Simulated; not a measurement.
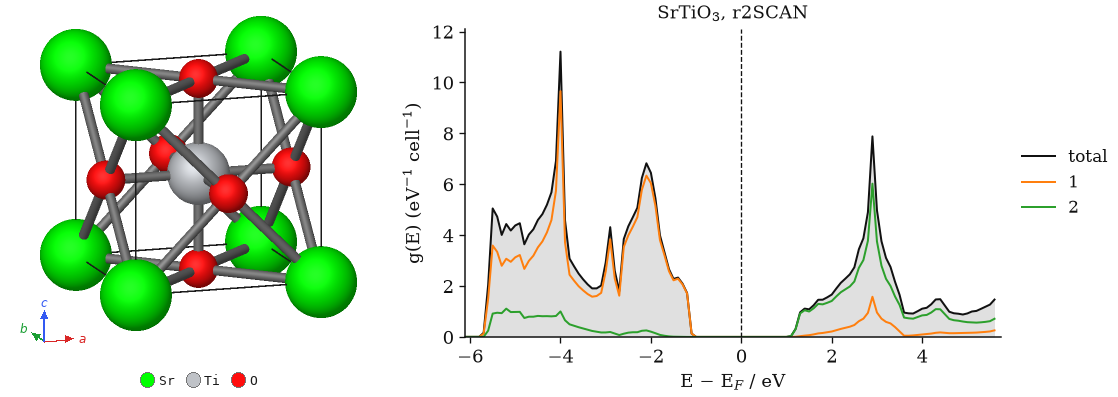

Density of states, beside the structure. Energies are counted from the Fermi level. The partial curves are projected on Löwdin-orthogonalised atomic shells.

System: SrTiO$_{3}$, space group Pm-3m (No. 221), 5 atoms in the cell; a = 3.94 Å, b = 3.94 Å, c = 3.94 Å, α = 90.00°, β = 90.00°, γ = 90.00°.

Level of theory: DFT r2SCAN, scalar-relativistic, plane waves, PAW, no spin polarisation, 8×8×8 k mesh, 500 eV cutoff, Gaussian smearing of 0.02 eV.

Q: Assign each number in the legend. The candidates: O 2p, Ti 3d.

A: 1 is O 2p; 2 is Ti 3d.

Q: Metal or insulator, going by the density of states?

A: There is a gap; over the k points computed it is 2.21 eV.

Time and hardware: the r2SCAN single point behind this (5 atoms in its input) took 60 s of wall time on one thread of Intel Xeon at 2.7 GHz, with a peak memory of 0.52 GiB. The host was shared, and the program was a development build.
